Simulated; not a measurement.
Here is a crystal structure:

```
CELL_PARAMETERS angstrom
11.80751 0.00000 0.00000
0.00000 4.11014 0.00000
-1.62289 0.00000 4.29726
ATOMIC_POSITIONS crystal
In 0.38601 0.50000 0.02728
In 0.11399 0.00000 0.97272
Se 0.15552 0.50000 0.64466
Se 0.34448 0.00000 0.35534
In 0.88601 0.00000 0.02728
In 0.61399 0.50000 0.97272
Se 0.65552 0.00000 0.64466
Se 0.84448 0.50000 0.35534
```

> Characterise the structure given above.

Its composition is InSe. Space group: C2/m (No. 12). Lattice: base-centred monoclinic. Cell content 4 In, 4 Se; Z = 4. Each In atom has three Se and one In (2.67 to 2.69 Å to Se, 2.79 Å to In) around it. The neighbours of Se are three In in a trigonal pyramidal arrangement at 2.67 to 2.69 Å. The contacts within bonding distance build InSe layers parallel to (001).

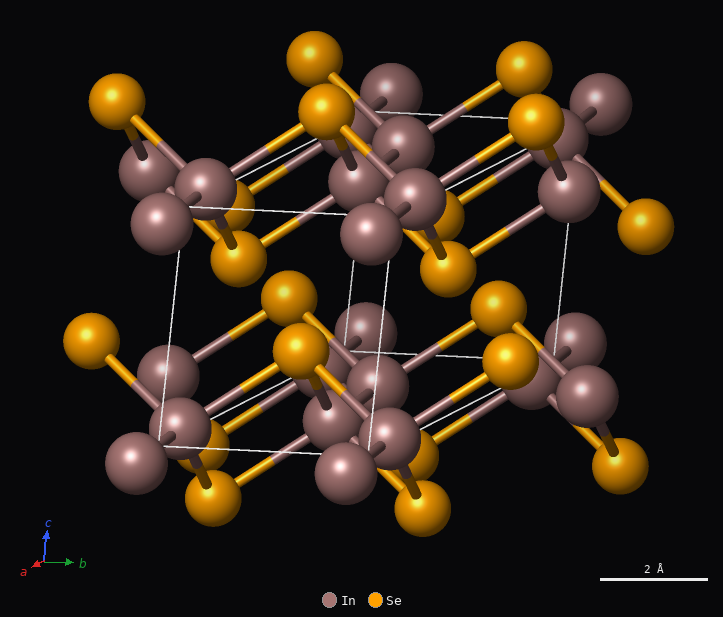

An orthographic ball-and-stick view of the structure, slightly off an axis. The parallelepiped is the conventional unit cell. Atoms of adjacent cells appear where they bond to atoms in the box. Colours: indium brown, selenium orange.

The initial geometry was a structure as deposited in the Crystallography Open Database. It was relaxed at fixed volume with DFT r2SCAN, scalar-relativistic, plane waves, PAW.

Timing: the r2SCAN fixed-volume relaxation behind this (4 atoms in its input) took 2.6 min of wall time on 4 threads of Arm Neoverse V1, with a peak memory of 1.3 GiB. Command: `dft run input.yaml --threads 4 --pin off --max-ram 9216MiB --backend cpu --events-out ev --progress --plain --runs-dir out`. The host was shared with other jobs. The program was a development build.
